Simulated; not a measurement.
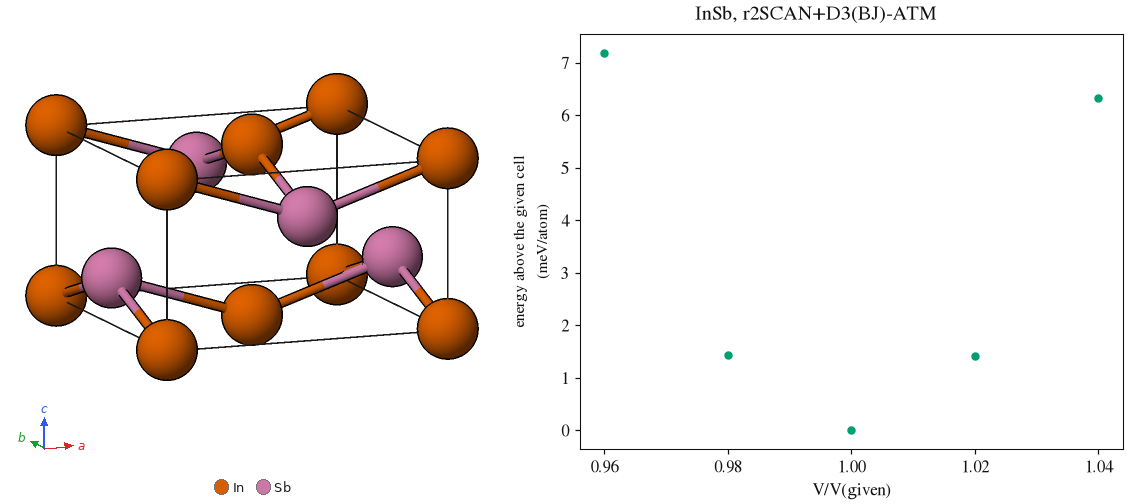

The plot gives the computed energy above the given cell against V/V(given) for InSb, space group Pmmn (No. 59). The conventional cell is drawn beside the plot.

Starting cell:
```cif
data_structure
_symmetry_space_group_name_H-M 'P 1'
_symmetry_Int_Tables_number 1
_cell_length_a 5.7255
_cell_length_b 5.7511
_cell_length_c 3.2989
_cell_angle_alpha 90.000
_cell_angle_beta 90.000
_cell_angle_gamma 90.000
_cell_volume 108.62
loop_
_atom_site_label
_atom_site_type_symbol
_atom_site_fract_x
_atom_site_fract_y
_atom_site_fract_z
_atom_site_occupancy
In1 In 0.00000 0.00000 0.00781 1
In2 In 0.50000 0.50000 0.99219 1
Sb1 Sb 0.50000 0.00000 0.72864 1
Sb2 Sb 0.00000 0.50000 0.27136 1
```

Calculation: plane-wave density functional theory, PAW datasets, Gaussian smearing 0.05 eV: equation of state, the given zero-pressure cell scaled in volume with shape and atoms relaxed. Level: r2SCAN with D3(BJ)-ATM, no spin polarisation. The state reached is without moments.

exact exchange fraction 0; fraction rule fixed; exchange screening 0 1/Å; wave cutoff 500 eV; k mesh 4×4×8.

V(given) is 27.16 Å³/atom.

From this curve and the settings, what does the calculation give for the pressure at the same points?

The pressure falls from 2.34 GPa at V/V(given) 0.96 to −1.87 GPa at 1.04, and changes sign near 1.00.

```
V/V(given)  pressure (GPa)
      0.96            2.34
      0.98            1.11
      1.00            0.00
      1.02           -1.01
      1.04           -1.87
```

Note: no spin-orbit coupling, which matters for these elements.

Time and hardware: 5 of the runs behind this (inputs of 4 atoms) took 15 to 73 s of wall time each (median 30 s), on 4 threads of Arm Neoverse V1. Launch command: `dft run input.yaml --threads 4 --pin off --max-ram 8192MiB --backend cpu --events-out ev --progress --plain --runs-dir out`. The hosts were shared, and the program was a development build.
